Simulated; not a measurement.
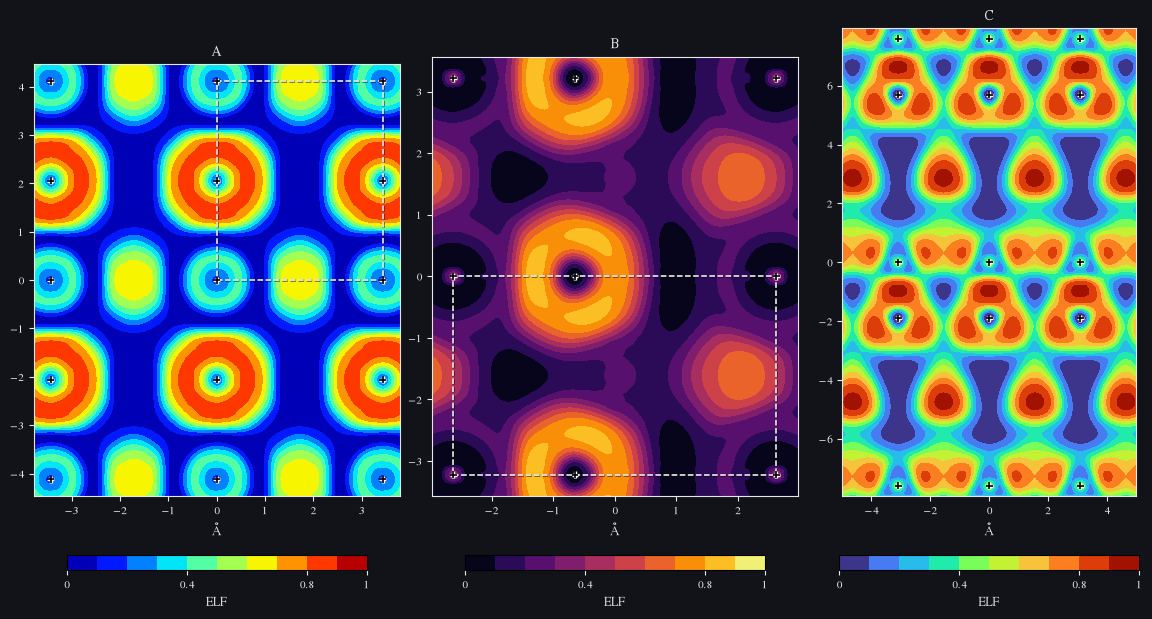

The ELF of 3 systems, each on a plane through atoms (crosses mark nuclei in the plane).

The calculation used an electronic-structure code, DFT PBE, scalar-relativistic, plane waves, PAW.

System 1: MgO, the (100) plane of the conventional cell. Space group P6₃/mmc; a structure from a database of computed crystals, not necessarily the ambient phase; changed on purpose from its base cell (strain -0.015 along x and y, -0.015 along z, atoms carried along); computed pressure about 12 GPa in this cell.

```yaml
crystal:
  lattice:
    - [3.43408, 0.00000, 0.00000]
    - [-1.71704, 2.97400, 0.00000]
    - [0.00000, 0.00000, 4.11537]
  atoms:
    - { symbol: Mg, position: [0.66667, 0.33333, 0.75000] }
    - { symbol: Mg, position: [0.33333, 0.66667, 0.25000] }
    - { symbol: O, position: [0.66667, 0.33333, 0.25000] }
    - { symbol: O, position: [0.33333, 0.66667, 0.75000] }
```

System 2: GaN, the (11̄0) plane of the conventional cell. Space group P6₃mc; a cell that goes back to a database of computed crystals (as listed there, or changed since), not necessarily the ambient phase.

System 3: SiC, the (100) plane of the conventional cell. Space group P6₃mc; a cell that goes back to a database of computed crystals (as listed there, or changed since), not necessarily the ambient phase.

```xyz
12
Lattice="3.0950 0.0000 0.0000 -1.5475 2.6803 0.0000 0.0000 0.0000 15.1866" Properties=species:S:1:pos:R:3 pbc="T T T"
Si    0.0000    1.7869   12.6503
Si    1.5475    0.8934    5.0570
Si    1.5475    0.8934   10.1218
Si    0.0000    1.7869    2.5286
Si    0.0000    0.0000    7.5890
Si    0.0000    0.0000   15.1823
C     0.0000    0.0000   13.2787
C     0.0000    0.0000    5.6854
C     0.0000    1.7869   10.7521
C     1.5475    0.8934    3.1588
C     1.5475    0.8934    8.2237
C     0.0000    1.7869    0.6304
```

Which map belongs to which system?

Answer. Panel A is system 1, MgO: the plane holds Mg and O. Mg–O (2.06 Å): the ELF peaks at about 0.85 in the valence shell of O, 0.7 Å from its nucleus, and is about 0.35 at the midpoint (a closed-shell, largely ionic contact). Panel B is system 2, GaN: the plane holds Ga and N. Ga–N (1.98 Å): the ELF peaks at about 0.85 in the valence shell of N, 0.7 Å from its nucleus, and is about 0.45 at the midpoint. Panel C is system 3, SiC: the plane holds Si and C. Si–C (1.90 Å): the ELF peaks at about 0.95 between the atoms, as expected for a covalent bond.

Wall time of the runs: PBE single point (4 atoms), 3.2 s on one thread; PBE cell relaxation (2 runs, 4 to 12 atoms), 21 to 38 s each on 8 threads. They ran on Intel Xeon at 2.5 GHz (Skylake/Cascade Lake). Launch command of the longest: `dft run input.yaml --threads 8 --pin off --max-ram 20480MiB --backend cpu --events-out ev --progress --plain --runs-dir out`. The times give a sense of scale, and aren't a controlled comparison. The hosts were shared, so the times are rough. The program was a development build.
